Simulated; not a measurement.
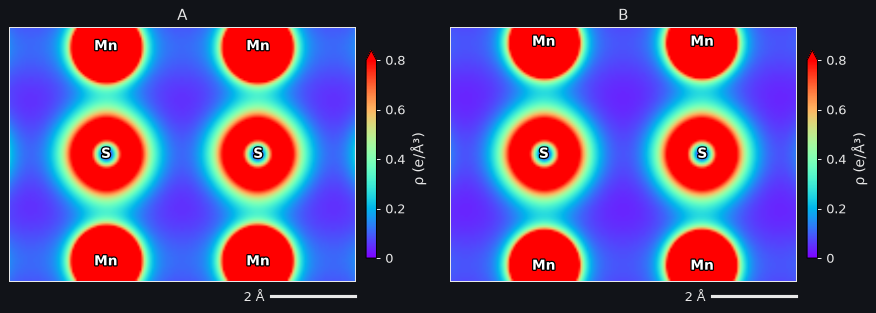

MnS. The valence pseudo-density of two cells that differ in size, on the (101̄) plane of each (indices in the axes of the calculation cell), at one length scale and on one colour scale: B has 18.7 Å³ an atom and A 16.6.

Theory: Kohn-Sham DFT of a periodic cell, PBEsol, built-in PAW.

In a PAW calculation such maps are meaningful between the atoms, not at the nuclei.

Q: What changes from the larger cell to the smaller?

A: From the larger cell to the smaller, the shortest Mn–S contact goes from 2.66 to 2.55 Å, and the density at its midpoint from 0.29 to 0.34 e/Å³; the pressure goes from −9 to −4.8 GPa; the largest moment (Mn) goes from 4.3 to 4.0 μB.

Of two timed runs behind this (PBEsol single point; inputs of 2 atoms), the shorter took 2.7 s of wall time and the longer 3.3 s, on one thread of Intel Xeon at 2.3 GHz. The hosts were shared, and the program was a development build.
